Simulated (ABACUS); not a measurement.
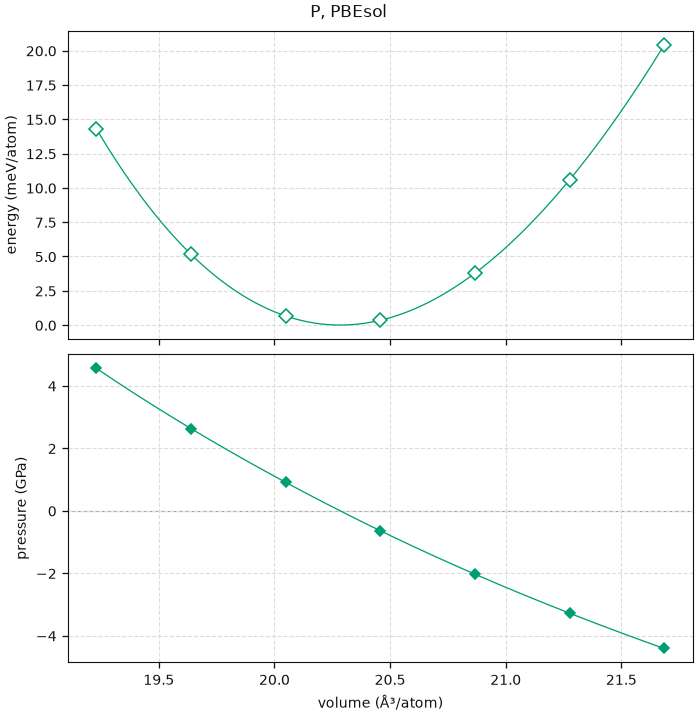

The figure shows the energy and pressure against volume for P, space group Cmce (No. 64).

Cell as given: a = 5.708 Å, b = 5.708 Å, c = 4.544 Å, α = 90.00°, β = 90.00°, γ = 146.44°; 4 atoms.

How it was computed, with ABACUS 3.10.1: DFT in plane waves or numerical atomic orbitals with pseudopotentials, no spin polarisation; energies at scaled volumes of the given cell, shape and fractions fixed, counted from the fit's minimum, third-order Birch-Murnaghan fit. Level: PBEsol.

```tsv
setting	value
k mesh	8×8×6
occupations	Fermi–Dirac
smearing width	0.05 eV
potentials	PseudoDojo NC SR 0.4.1 PBEsol standard
wave cutoff	598.6 eV
density cutoff	2395 eV
program settings	basis pw
```

Tabulate the plotted points.

```
volume (Å³/atom)  energy (meV/atom)  pressure (GPa)
           19.23              14.30            4.56
           19.64               5.16            2.63
           20.05               0.66            0.91
           20.46               0.35           -0.64
           20.87               3.78           -2.03
           21.28              10.59           -3.28
           21.69              20.42           -4.41
```

Limits of the calculation: the atomic fractions, and in a volume scan the shape, are frozen while scaling, which makes layered, chain and framework solids too stiff.

Run times: 8 timed runs behind this (PBEsol equation of state; inputs of 4 atoms) needed 7.9 to 67 s of wall time each (median 9.9 s), on 4 MPI ranks of AMD EPYC 9R45 (Zen 5). Launch command: `OMP_NUM_THREADS=1 mpirun -np 4 abacus > log`. The hosts were shared with other jobs.
